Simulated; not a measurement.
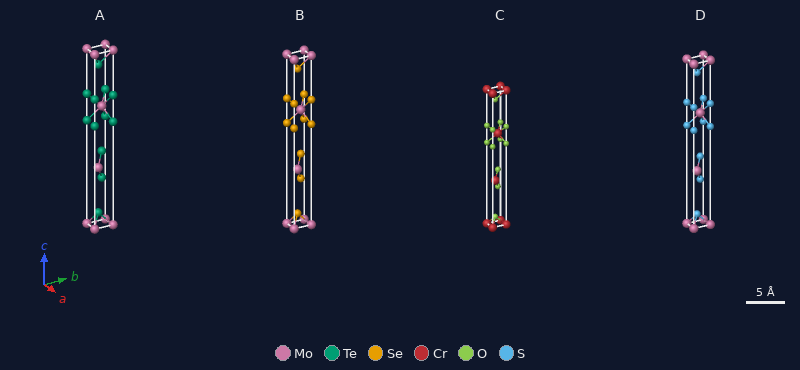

One structure type (space group R3m for the parent) with different elements on its sites, each relaxed in cell and atoms to zero pressure (within 0.1 GPa). The picture is a ball-and-stick view of the conventional cell (3 times the calculation's cell), seen slightly off an axis. Lengths and directions refer to the drawn axes.

All numbers below come from DFT PBE, scalar-relativistic, plane waves, PAW. (plane-wave cutoff 420 eV; occupations gaussian; smearing width 0.02 eV; no spin polarisation) The k-mesh is chosen for each cell (12×12×12, 18×18×18).

Q: Give the formulas, and rank the crystals by volume per atom, smallest first.

A: C = CrO2 (12.0 Å³), D = MoS2 (21.8 Å³), B = MoSe2 (24.3 Å³), A = Te2Mo (28.9 Å³).

Limits of the set-up: layers or molecules are held without a dispersion correction, so any spacing between them is unreliable.

Run times: 4 of the runs behind this (PBE cell relaxation; inputs of 3 atoms) took 41 s to 3.8 min of wall time each, on one thread of Intel Xeon 6975P-C (Granite Rapids) or Intel Xeon Platinum 8488C (Sapphire Rapids). The hosts were shared, and the program was a development build.
